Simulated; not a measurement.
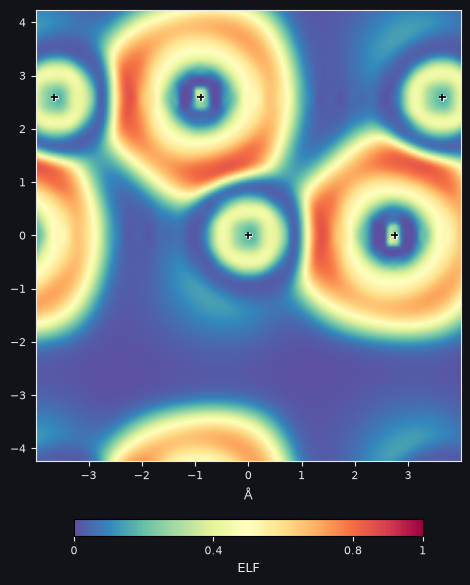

The ELF on a plane through atoms (crosses mark nuclei in the plane).

Theory: DFT, PBEsol, PAW with the program's default frozen-core files, scalar-relativistic; relaxation of cell and atoms.

Candidates:
A. MgTe, a = 4.49 Å, b = 4.49 Å, c = 7.28 Å, α = 90.00°, β = 90.00°, γ = 120.00°. Space group P6₃mc.
B. CdSe, a = 6.08 Å, b = 6.08 Å, c = 6.08 Å, α = 90.00°, β = 90.00°, γ = 90.00°. Space group F-43m; a cell that goes back to a database of computed crystals (as listed there, or changed since), not necessarily the ambient phase.
C. InSb, a = 6.47 Å, b = 6.47 Å, c = 6.47 Å, α = 90.00°, β = 90.00°, γ = 90.00°. Space group F-43m.

Question: Which candidate gave the map?

Answer: Candidate A: MgTe on the (110) plane of the conventional cell, which holds Mg and Te. Mg–Te (2.74 Å): the ELF peaks at about 0.85 in the valence shell of Te, 1.4 Å from its nucleus, and is about 0.85 at the midpoint.

Timing: 3 timed runs behind this (PBEsol relaxation; inputs of 2 to 4 atoms) took 15 to 38 s of wall time each, on one thread of Intel Xeon 6975P-C (Granite Rapids) or Intel Xeon Platinum 8488C (Sapphire Rapids). The hosts were shared with other jobs. The program was a development build.
